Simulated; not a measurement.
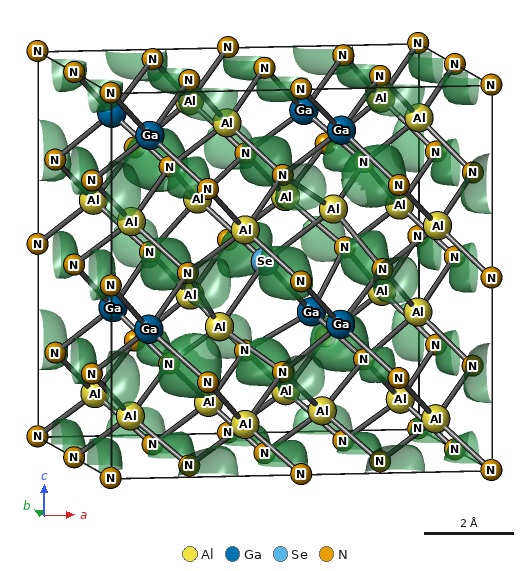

Figure. Se on a nitrogen site in Al3GaN4 (64-site supercell, charge +1 at the neutral defect's positions). Change of density from the neutral defect, for each electron removed, positive where density is lost: green surfaces at +0.004, none at −0.004 1/Å³, in the supercell (defect at the centre) seen slightly off an axis (the regions close to the nuclei are left out). Cores are masked to 0.8 Å (Al), 0.8 Å (Ga), 0.8 Å (Se) and 0.6 Å (N).

Host space group P-43m; k mesh 2×2×2, Gaussian smearing of 0.05 eV; spin-polarised; the charge is compensated by a uniform background, with no correction for the cell's size. The host cell comes from a database of computed structures, not from a measurement. Periodic copies of the defect are only 8.8 Å apart, so its states may overlap. The defect started at one place with small seeded moments; other sites and spin states weren't tried.

The calculation used DFT PBE, scalar-relativistic, plane waves, PAW.

Core electrons are frozen (PAW), so the fields are smoothed inside the atomic spheres.

Does the defect hold the charge?

Answer. The map is the change of the whole density, so it holds the host's screening as well as the carrier: under 10 % of it stands above the even share that like atoms far from the site hold, and under 10 % lies on the five atoms within 2.3 Å of the site, out of 64.
- Shares are sums over atomic cells sized by the Bader volumes.
- Neither charge state keeps a moment in this calculation; in the one with an odd electron count both spins share partly filled bands, which isn't shown to be the ground state.
- The neutral cell has no gap at its Fermi level: its highest electrons sit in a partly filled band, so moments needn't be whole; PBE's narrow gaps, its spreading of carriers and the small cell can add to this.

Run times: 2.6 min (charged defect), 5 s (perfect supercell) and 2.4 min (neutral defect), on 8 threads of Arm Neoverse V2, with other jobs on the host.
